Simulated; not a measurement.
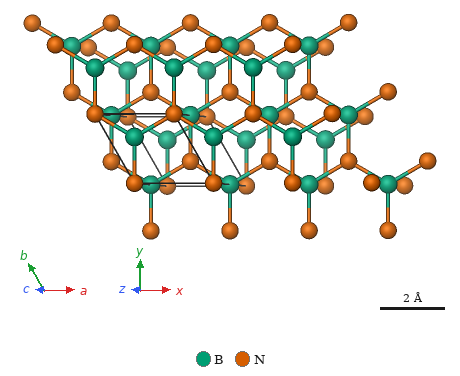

Energy scan for crystalline BN (P-6m2), in which N4 (one in each cell of 4 atoms) is moved over the plane of the Cartesian directions x and y, all else fixed. The picture shows the reference cell. Style: ball-and-stick. Shown: the cell of the calculation, repeated 3 × 2 × 1 with one cell outlined, nearly along the normal of the scanned plane.

All numbers below come from DFT PBE+D3(BJ), scalar-relativistic, plane waves, PAW. Settings: plane-wave cutoff 420 eV; k-point mesh 12 × 12 × 4; occupations gaussian; smearing width 0.05 eV; no spin polarisation. Energies (free energies at the smearing named) are counted from the cell as listed in its source, which wasn't relaxed.

```xyz
4
Lattice="2.5100 0.0000 0.0000 -1.2550 2.1737 0.0000 0.0000 0.0000 6.6900" Properties=species:S:1:pos:R:3 pbc="T T T"
B     0.0000    0.0000    3.3450
B     0.0000    1.4491    0.0000
N     0.0000    0.0000    0.0000
N     1.2550    0.7246    3.3450
```

> What energies does the calculation give on a grid with rows −0.20, −0.10, 0.00, 0.10, 0.20 and columns −0.20, −0.10, 0.00, 0.10, 0.20 (displacement along x (Å); displacement along y (Å))?

Rows: displacement along x (Å); columns: displacement along y (Å); values in eV/cell.

|  | −0.20 | −0.10 | 0.00 | 0.10 | 0.20 |
| --- | --- | --- | --- | --- | --- |
| −0.20 | 2.09 | 1.30 | 0.83 | 0.79 | 1.30 |
| −0.10 | 0.99 | 0.45 | 0.20 | 0.37 | 1.09 |
| 0.00 | 0.65 | 0.18 | 0.00 | 0.23 | 1.01 |
| 0.10 | 0.99 | 0.45 | 0.20 | 0.37 | 1.09 |
| 0.20 | 2.09 | 1.30 | 0.83 | 0.79 | 1.30 |

In pairs of (displacement along x (Å); displacement along y (Å)): the lowest computed point lies at (0.00, 0.00) (0.00 eV/cell), the highest at (−0.20, −0.20), (0.20, −0.20) (2.09 eV/cell).  Over the ranges scanned the energy rises by about as much along both axes.

As a map, interpolated between the computed points (dots):

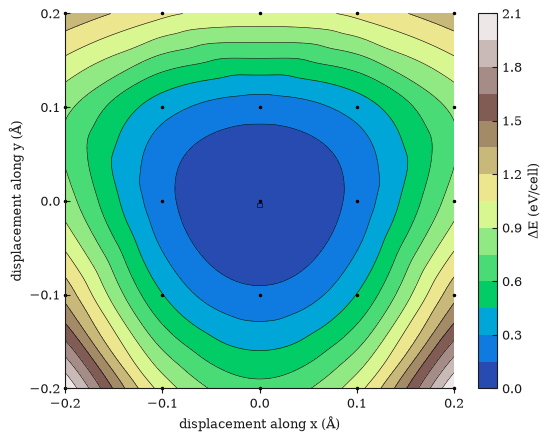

Run times: 15 of the runs behind this (PBE+D3(BJ) single point; inputs of 4 atoms) took 1.2 to 5.7 s of wall time each (median 3.9 s), on one thread (processor not recorded). The program was a development build.
